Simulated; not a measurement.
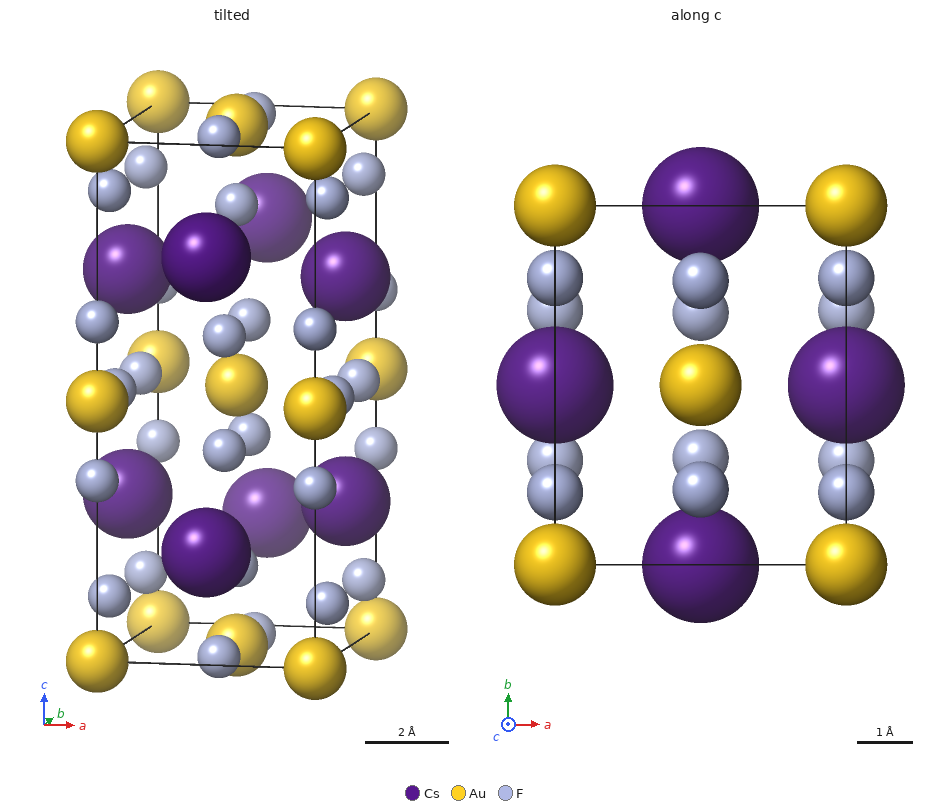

Figure: spheres-only view slightly off an axis and along the c axis. The conventional unit cell is outlined; an atom on or near a face, edge or corner is repeated at each equivalent position.

CsAuF$_{4}$, space group Immm (No. 71), a = 5.385 Å, b = 6.638 Å, c = 12.673 Å, α = 90.00°, β = 90.00°, γ = 90.00°. The initial geometry was a structure listed in the Materials Project. Earlier steps of the study may have refined or changed the cell and positions. A calculation with the program used it as input.

This one geometry was computed with an electronic-structure code (DFT, plane waves, PAW) at five levels of theory: r2SCAN, PBE, PBE0, HSE06 and PBE with spin-orbit coupling. It was relaxed beforehand with r2SCAN.

Q: Which level gives the highest pressure at this volume, and what does that say about its equilibrium volume?

A: Highest: PBE (3.1 GPa) and PBE with spin-orbit coupling (3.2 GPa), which points to the largest equilibrium volume. Lowest, with the smallest volume: r2SCAN (0.0 GPa), PBE0 (0.1 GPa) and HSE06 (0.1 GPa). Levels within 0.5 GPa of each other can't be told apart.

Q: How does the band gap change with the level of theory?

A: PBE with spin-orbit coupling: a gap of 2.38 eV, indirect; PBE: a gap of 2.51 eV, indirect; r2SCAN: a gap of 2.93 eV, indirect; HSE06: a gap of 4.55 eV, indirect; PBE0: a gap of 5.34 eV, indirect.

Q: Collect the results in a table.

A:
| level | cutoff (eV) | k-mesh of the run's cell | gap (eV) | pressure (GPa) |
| --- | --- | --- | --- | --- |
| r2SCAN | 500 | 6×6×6 | 2.93 | 0.0 |
| PBE | 420 | 6×6×6 | 2.51 | 3.1 |
| PBE0 | 420 | 4×4×4 | 5.34 | 0.1 |
| HSE06 | 420 | 4×4×4 | 4.55 | 0.1 |
| PBE with spin-orbit coupling | 420 | 6×6×6 | 2.38 | 3.2 |

Gaps are taken on the k-mesh, the band path or extra points of each run.

Cost: 5 timed runs behind this (inputs of 12 atoms) took 6.6 s to 2.8 min of wall time each (median 42 s), on one NVIDIA H100 GPU, with 2 threads of AMD EPYC 7R13 (Zen 3). Among them: PBE band structure, 6.6 s; r2SCAN single point, 6.8 s; HSE06 single point, 2 min; PBE0 single point, 2.8 min. The times give a sense of scale, and aren't a controlled comparison. The hosts were shared with other jobs. The program was a development build.
